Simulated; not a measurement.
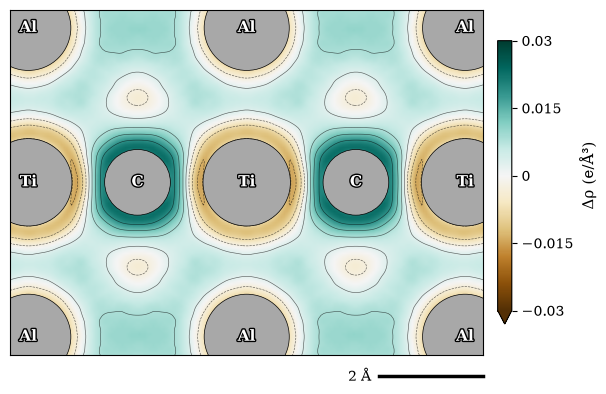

Ti₃AlC. Difference of the valence pseudo-densities of two functionals at the same geometry, on the (110) plane of the calculation cell: one of LDA and r2SCAN less the other.

Both computed with an electronic-structure code (plane waves, PAW), on the same k-point mesh. Grey discs cover the atomic cores.

```yaml
crystal:
  lattice:
    - [4.17888, 0.00000, 0.00000]
    - [0.00000, 4.17888, 0.00000]
    - [0.00000, 0.00000, 4.17888]
  atoms:
    - { symbol: Ti, position: [0.50000, 0.50000, 0.00000] }
    - { symbol: Ti, position: [0.50000, 0.00000, 0.50000] }
    - { symbol: Ti, position: [0.00000, 0.50000, 0.50000] }
    - { symbol: Al, position: [0.00000, 0.00000, 0.00000] }
    - { symbol: C, position: [0.50000, 0.50000, 0.50000] }
```

> Which was subtracted from which, and what does the map show?

It is r2SCAN less LDA. Against LDA, r2SCAN gives less density around Ti (−0.008 e/Å³ on average at 1.1 Å from the nucleus), more density around C (+0.019 e/Å³ on average at 0.8 Å from the nucleus), more density in the space between the atoms (+0.008 e/Å³ on average) and a change of −0.008 e/Å³ at the midpoint of Ti–C and +0.004 e/Å³ at the midpoint of Ti–Al.

Wall time of the runs with 5 atoms in the input: LDA single point, 33 s; r2SCAN single point, 44 s. They ran on one thread of Intel Xeon 6975P-C (Granite Rapids). Each time covers all that its run computed. The hosts were shared, and the program was a development build.
